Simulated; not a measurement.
# Energy of ZnO along a shift of atoms along one path

System: ZnO (8 atoms in the cell).
Method: DFT PBEsol, scalar-relativistic, plane waves, PAW, no spin polarisation.

The 6 runs differ only in the geometry, by a shift of atoms along one path in a fixed cell. The shift s is measured from run 4: Zn1 moves along the Cartesian direction (0.71, −0.71, 0.00). The structure derives from a Materials Project entry.

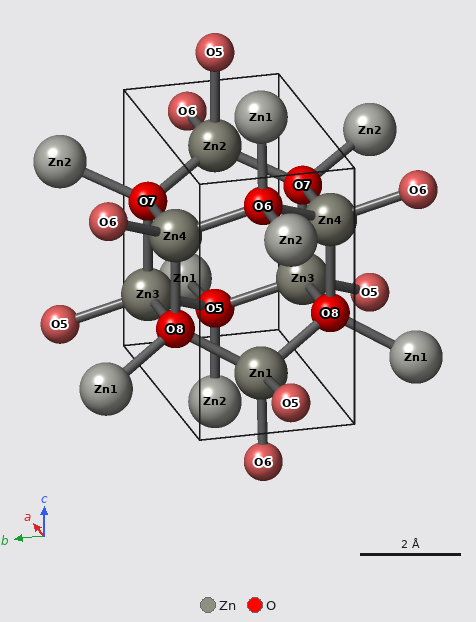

Figure 1. The structure of run 4 (ball-and-stick view of the cell of the calculation, set on other vectors, seen at an oblique angle; neighbours outside the cell are drawn fainter; atoms are numbered from 1 in the order of the input).

## Input of run 4
```yaml
crystal:
  lattice:
    - [5.5134901101, 0.0, 0.0]
    - [0.0, 5.5134901101, 0.0]
    - [0.0, 0.0, 3.2424998536]
  atoms:
    - { symbol: Zn, position: [0.2109329954, 0.1532203588, 0.5] }
    - { symbol: Zn, position: [0.8179233229, 0.8179233229, 0.5] }
    - { symbol: Zn, position: [0.6820766771, 0.3179233229, 0.0] }
    - { symbol: Zn, position: [0.3179233229, 0.6820766771, 0.0] }
    - { symbol: O, position: [0.8179728436, 0.1820271564, 0.5] }
    - { symbol: O, position: [0.1820271564, 0.8179728436, 0.5] }
    - { symbol: O, position: [0.6820271564, 0.6820271564, 0.0] }
    - { symbol: O, position: [0.3179728436, 0.3179728436, 0.0] }
basis:
  ecutwfc: 420
kpoints:
  mp_grid: { grid: [6, 6, 8] }
hamiltonian:
  xc: pbesol
scf:
  occupations: { method: gaussian, width: 0.05 }
output:
  forces: true
  stress: true
  eigenvalues: true
```

Command:
```bash
dft run input.yaml --threads 2 --pin off --max-ram 5120MiB --backend cpu --events-out ev --progress --plain --runs-dir out
```

Run 2 differs from it as follows:
```diff
-    - { symbol: Zn, position: [0.2109329954, 0.1532203588, 0.5] }
+    - { symbol: Zn, position: [0.1628391315, 0.2013142227, 0.5] }
```

## Results, with one run withheld

| run | shift s of Zn1 (Å) | free energy per atom, from the lowest run given (meV) | pressure (GPa) | gap on the mesh (eV) | force along the path (eV/Å) |
| --- | --- | --- | --- | --- | --- |
| 1 | −0.6750 | 87.45 | 2.24 | 0.58 | 3.468 |
| 2 | −0.3750 | ? | ? | ? | ? |
| 3 | −0.1500 | 0.00 | 0.04 | 0.70 | −0.480 |
| 4 | 0.0000 | 18.52 | 0.51 | 0.67 | −1.521 |
| 5 | 0.0750 | 35.50 | 0.95 | 0.64 | −2.112 |
| 6 | 0.1500 | 58.30 | 1.52 | 0.61 | −2.761 |

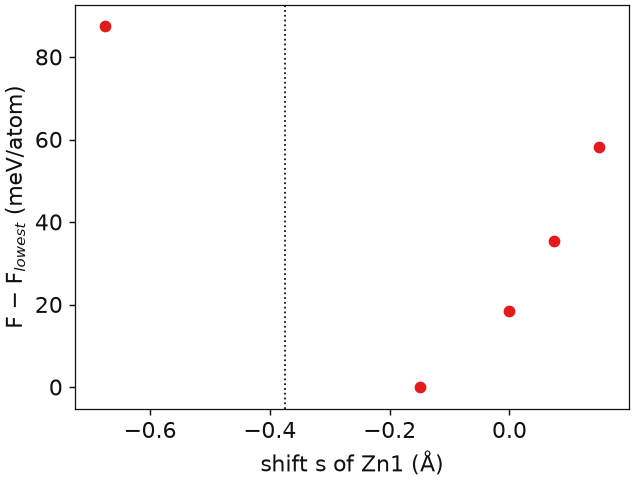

Figure 2. Free energy per atom of the runs given; the dotted line marks run 2.

Estimate the energy of run 2 from the others.

A cubic polynomial in the coordinate, fitted to the 5 runs given, misses them by at most 0.10 meV per atom. With x = s + 0.1200, it reads F = 2.0442 + 81.142 x + 455.23 x² + 57.231 x³ (meV per atom). At run 2 it gives 10.01 meV per atom, and the run itself gives 6.83. The slope of the fit gives a force −dF/ds of 1.119 eV/Å along the path (summed over the atoms that move), and the printed forces give 0.981 eV/Å. The fit has its minimum at s = −0.2107 Å. The gap on the mesh lies between 0.58 eV (run 1) and 0.70 eV (run 3); run 2 has 0.69 eV. These are gaps of this functional on this mesh, which can miss the band edges; they aren't the measured gap.

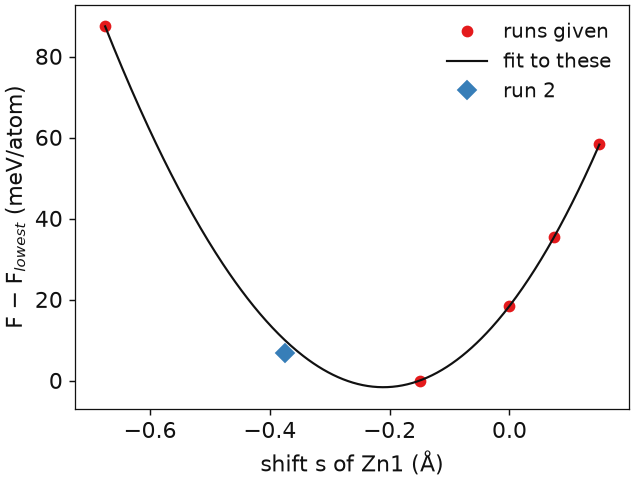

Figure 3. The fit and the withheld run.

## Output, shortened to warnings, some set-up lines, iterations and results (run 2)
```
Basis set: ecut = 420 eV, 1919 PW (Γ), exchange–correlation on 80×80×48 points (8 copies of the dense FFT grid, shifted against one another)
Symmetry: 2 space group operations
k-points: 100 of 288 (time reversal used)
Initial density: superposition of atomic densities (neutral atoms: chi_scale 0, normalization atom), corrected by the library's trained network
[...]
SCF iter   1: F=—  HF=-15368.245156 eV  |F-HF|=—  |Δ(HF+E_count)|=         —  Δρ=1.52e-2  dr2=1.88e-1  ethr=1.77e-3  ⟨swp⟩=6.2  Hψ=16846  notcnv=0  defer=4
SCF iter   2: F=—  HF=-15368.196687 eV  |F-HF|=—  |Δ(HF+E_count)|=   4.85e-2  Δρ=2.12e-3  dr2=1.83e-3  ethr=2.60e-4  ⟨swp⟩=2.6  Hψ=9234  notcnv=0  defer=272
SCF iter   3: F=—  HF=-15368.196719 eV  |F-HF|=—  |Δ(HF+E_count)|=   3.12e-5  Δρ=1.05e-3  dr2=7.56e-4  ethr=2.55e-6  ⟨swp⟩=2.2  Hψ=7668  notcnv=0  defer=172
SCF iter   4: F=—  HF=-15368.196852 eV  |F-HF|=—  |Δ(HF+E_count)|=   1.33e-4  Δρ=8.16e-4  dr2=4.27e-4  ethr=1.05e-6  ⟨swp⟩=2.0  Hψ=7005  notcnv=0  defer=172
SCF iter   5: F=—  HF=-15368.196747 eV  |F-HF|=—  |Δ(HF+E_count)|=   1.05e-4  Δρ=1.74e-4  dr2=3.61e-5  ethr=5.92e-7  ⟨swp⟩=2.0  Hψ=7249  notcnv=0  defer=172
SCF iter   6: F=—  HF=-15368.196746 eV  |F-HF|=—  |Δ(HF+E_count)|=   7.86e-7  Δρ=9.38e-5  dr2=7.35e-6  ethr=5.01e-8  ⟨swp⟩=2.0  Hψ=7728  notcnv=0  defer=172
SCF iter   7: F=—  HF=-15368.196745 eV  |F-HF|=—  |Δ(HF+E_count)|=   7.86e-7  Δρ=1.73e-5  dr2=2.35e-7  ethr=1.02e-8  ⟨swp⟩=2.0  Hψ=7547  notcnv=0  defer=172
SCF iter   8: F=-15368.196746 eV  HF=-15368.196746 eV  |F-HF|=5.50e-8  |Δ(HF+E_count)|=   2.98e-7  Δρ=7.12e-6  dr2=5.97e-8  ethr=1.39e-10  ⟨swp⟩=7.3  Hψ=17950  notcnv=0
SCF 1 converged in 8 iterations: F = -15368.196746 eV  dr2 = 5.97e-8
SCF converged after 8 iterations
Free energy (F): -15368.196746 eV
Harris-Foulkes:  -15368.196746 eV  (|F-HF|=5.50e-8)
Internal energy: -15368.196746 eV  (E = F + TS)
E sigma→0 (E₀):  -15368.196746 eV
Fermi energy:    7.086432 eV
--- Per-component energies (eV) ---
  E_band       = 87.733351
  E_kinetic    = 1221.340809
  E_local      = -8311.134719  (includes V_loc(G=0)·N_el)
  E_nonlocal   = 2676.054606
  E_hartree    = 3416.949155
  E_xc         = -829.855847
  E_vxc        = -578.787292  (∫ρ·V_xc dr)
  E_paw        = -7788.869379  (= ΣΔE_a)
  E_vpaw       = -1753.656190  (= ΣTr[D̂ρ^β])
  E_aug_tail   = 0.008266  (compensation charges beyond the density's cutoff)
  E_ewald      = -5756.020208
  E_core_change = 3.330571  (= ΣΔE_core)
  E_smearing   = -0.000000  (= −TS)
  E_closure    = -0.000000  (closes the sum)
  Σ components = -15368.196746   (vs F -15368.196746, Δ=0.00e0)
--- Forces (eV/Å), atoms counted from 1 ---
  atom   1  Zn     0.93416465    -0.45356742     0.00000000
  atom   2  Zn     0.15872050    -0.13606600     0.00000000
  atom   3  Zn    -0.28819511     0.10208489     0.00000000
  atom   4  Zn    -0.09332280     0.23673614     0.00000000
  atom   5  O     -0.59507865     0.06172512     0.00000000
  atom   6  O     -0.11672167     0.24196711     0.00000000
  atom   7  O      0.04264025    -0.04200459     0.00000000
  atom   8  O     -0.04221440    -0.01086837     0.00000000
  max |Σ_I F_I| component: 7.22e-6 eV/Å
--- Stress (GPa, compression-positive) ---
        1.718479       0.121165       0.000000
        0.121164      -0.855617       0.000000
        0.000000       0.000000      -0.222855
  P = ⅓ Tr σ = 0.2133 GPa (2.133 kbar)
```

Cost: 6 timed runs behind this (PBEsol single point; inputs of 8 atoms) needed 21 to 30 s of wall time each (median 27 s), on 2 threads of Intel Xeon at 2.7 GHz. The hosts were shared, and the program was a development build.
